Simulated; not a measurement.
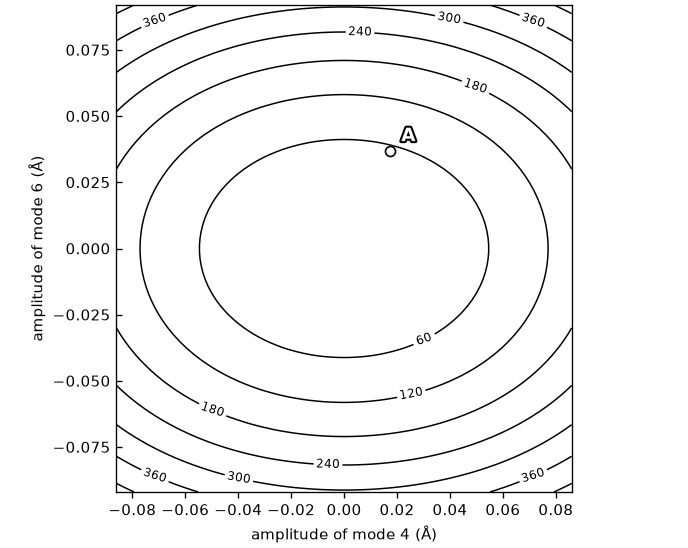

C (Fmmm, No. 69; 4 atoms in the cell). The energy is mapped over two normal modes frozen in (zone-centre modes of the 4-atom cell of this scan, which folds in the wave vector (0, 0, 1/2) of the primitive cell). Coordinates scanned: (1) amplitude of mode 4 (478 cm⁻¹), largest displacement; (2) amplitude of mode 6 (633 cm⁻¹), largest displacement. Nothing is relaxed (the cell and all other modes fixed). The scan uses an 11 × 11 grid; 36 points were computed and 85 follow by symmetry. Points are written as (first, second). Energies are in meV per cell, from the lowest grid point. All numbers below come from DFT PBE+D3(BJ), scalar-relativistic, plane waves, PAW. Settings: cutoff 520 eV, k-mesh 14×10×8 in the order of the run's cell vectors, gaussian smearing 0.03 eV, no spin polarisation.

The picture shows contour lines labelled in meV, the point A. Between grid points the surface is interpolated.

Is A at rest? If not, where is it pushed?

A, at (0.017 Å, 0.037 Å), is not a stationary point. The computed force is 680 meV for each Å towards smaller values of the first coordinate and 2600 meV for each Å towards smaller values of the second coordinate.

PAW datasets: the set soft_1.

Run time: the run behind this (4 atoms in its input) took 5.1 min (wall time) on 4 threads of Arm Neoverse V2. Command: `dft run input.yaml --threads 4 --pin off --max-ram 8192MiB --backend cpu --events-out ev --progress --plain --runs-dir out`. The host was shared with other jobs. The program was a development build.
